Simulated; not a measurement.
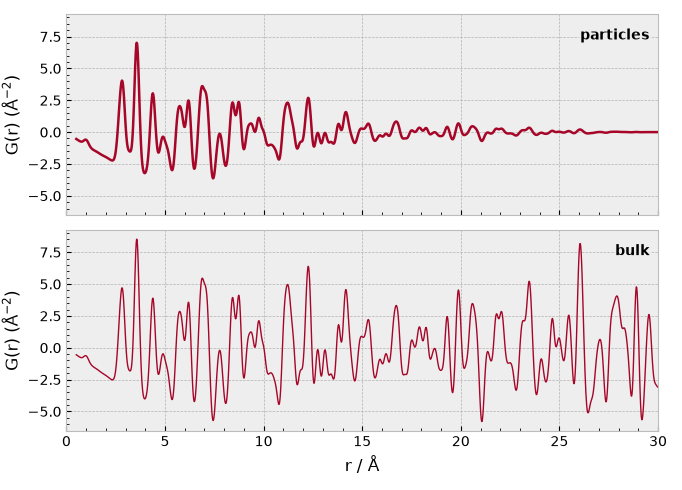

Computed X-ray G(r), with each pair weighted by the product of the atomic numbers (X-ray weights at Q = 0) and a uniform peak width σ = 0.12 Å, for spherical particles of KH2N with the bulk structure: the bulk G(r) is multiplied by the envelope of a sphere of diameter D, 1 − 3r/2D + r³/2D³, with no surface relaxation. The number density is 0.0877 atoms per Å³. Structure used: coordinates from a relaxation (final pressure about 5 GPa) with DFT, PAW plane waves, pbe.

Estimate the particle diameter.

About 30 Å (3.0 nm): the signal is half of the bulk amplitude at r ≈ 10.4 Å and vanishes at r = D, fading from view somewhat earlier.

Roughly how many atoms does one particle hold?

About 1200 (number density 0.0877 Å⁻³ times πD³/6).

Timing: the run behind this (8 atoms in its input) took 40 s of wall time on 2 threads (processor not recorded). The program was a development build.
